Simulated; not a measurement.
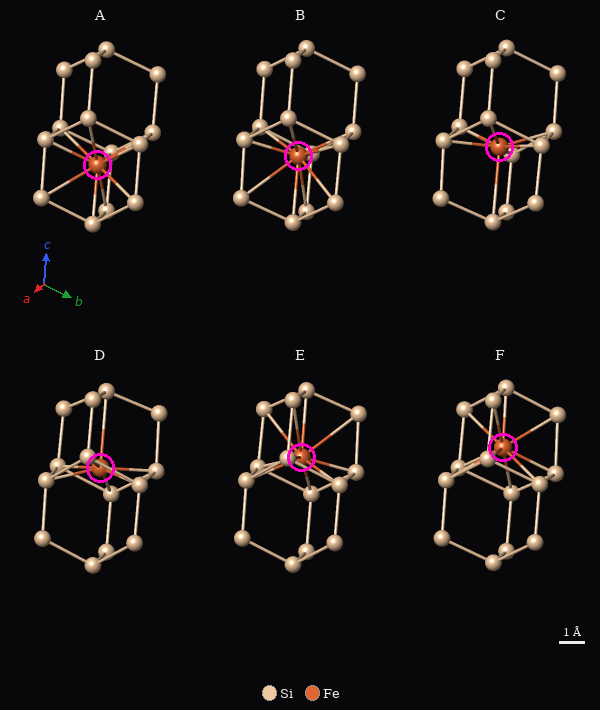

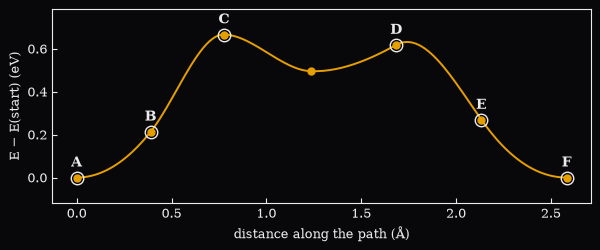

NEB run on a defect cell of composition FeSi32 (cell charge +1) (33 atoms in the cell). Images are numbered from 0 (start) to 6 (end). Frames A to F are images 0, 1, 2, 4, 5, 6. A ball-and-stick model of the atoms within 4.2 Å of the middle of the path, seen slightly off an axis. The moving atom is ringed, with any periodic copies. Bonds to atoms that aren't drawn are left out.

Theory: DFT PBEsol, scalar-relativistic, plane waves, PAW. Run with plane-wave cutoff 420 eV; k-point mesh 2 × 2 × 2; Gaussian smearing 0.02 eV; spin collinear; 5 movable images; climbing image.

### What happens along the path, and what is the barrier?

The barrier is about 0.67 eV in both directions, with image 2 at the top; the ends have the same energy. The profile has 2 maxima (images 2, 4) with a dip at image 3 (+0.50 eV), so the process runs in steps. The path has more than one stage, and so few images may leave a stage unresolved. The Fe atom travels furthest, 2.32 Å from end to end, along +c, on a straight line. At the highest image its nearest neighbour (Si) is 2.26 Å away, against 2.41 Å at the start, and the surrounding atoms stand up to 0.12 Å off the mean of their end positions. The band converged in 17 iterations. The largest component of the band force went from 1.3 to 0.025 eV/Å. The climbing image converged on the top of the path. Its curvatures weren't checked.

Limits of the set-up: the cell is charged, on a uniform background, and energies carry no finite-size correction.

Time and hardware: the PBEsol path search behind this (33 atoms in its input) took 16 min of wall time on 8 threads of Intel Xeon Platinum 8259CL (Skylake/Cascade Lake), with a peak memory of 4.2 GiB. The command was `dft run input.yaml --threads 8 --pin off --max-ram 20480MiB --backend cpu --events-out ev --progress --plain --runs-dir out`. The host was shared, so the time is rough. The program was a development build.
